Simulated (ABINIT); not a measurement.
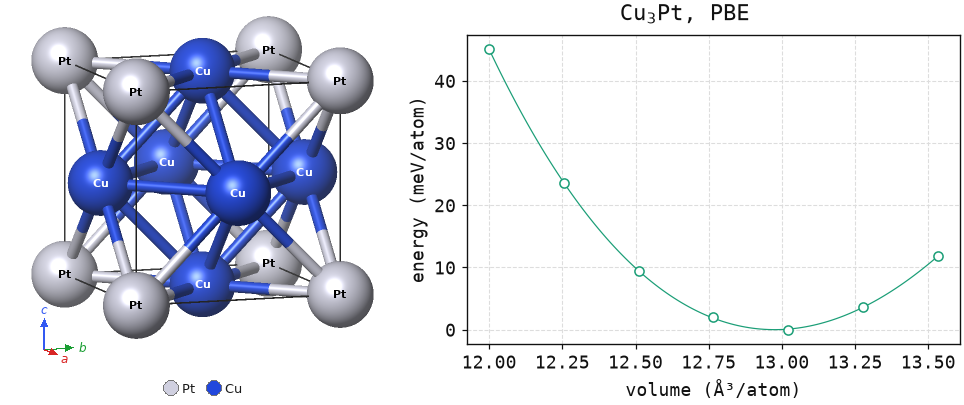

The picture above shows the energy against volume for Cu₃Pt, space group Pm-3m (No. 221). The conventional cell is drawn beside the plot.

Structure:
```
CELL_PARAMETERS angstrom
3.71000 0.00000 0.00000
0.00000 3.71000 0.00000
0.00000 0.00000 3.71000
ATOMIC_POSITIONS crystal
Pt 0.00000 0.00000 0.00000
Cu 0.50000 0.50000 0.00000
Cu 0.50000 0.00000 0.50000
Cu 0.00000 0.50000 0.50000
```

How it was computed, with ABINIT 10.8.3: plane-wave DFT, no spin polarisation; energies at scaled volumes of the given cell, shape and fractions fixed, counted from the fit's minimum, third-order Birch-Murnaghan fit. Level: PBE.

- k mesh: 7×7×7
- occupations: Fermi–Dirac
- smearing width: 0.05 eV
- potentials: JTH PAW PBE v2.0
- wave cutoff: 707.5 eV
- program settings: ecut fine grid 1306.15 eV

This calculation gives: equilibrium volume 12.97 Å³/atom and bulk modulus 171 GPa.

Now the level changes from PBE to PBEsol. How do these quantities change?

The equilibrium volume falls from 12.97 to 12.39 Å³/atom (−4.5 %) and the bulk modulus rises from 171 to 195 GPa (+14 %).

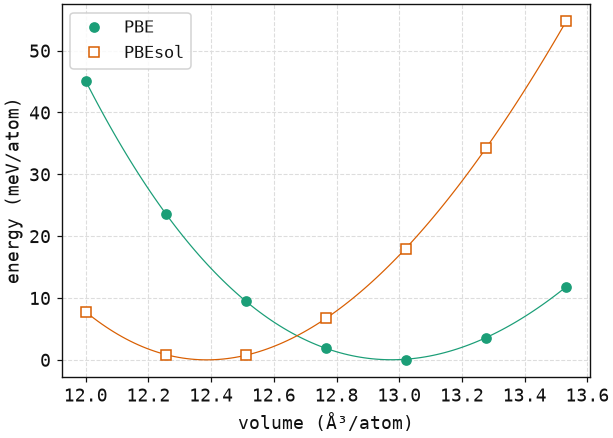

The two results together.

For both, limits of the calculation: pressures at fixed basis lie under the slope of the energies; spin-orbit coupling left out, heavy elements.

V0 and the bulk modulus come from third-order Birch–Murnaghan fits.

Wall time of the runs with 4 atoms in the input: PBE equation of state, 12 min on one thread of Intel Xeon Platinum 8488C (Sapphire Rapids); PBEsol equation of state, 21 min on one thread of AMD EPYC 7R43 (Zen 3). Launch command: `abinit run.abi > log 2>&1`. This isn't a like-for-like benchmark. The hosts were shared with other jobs.
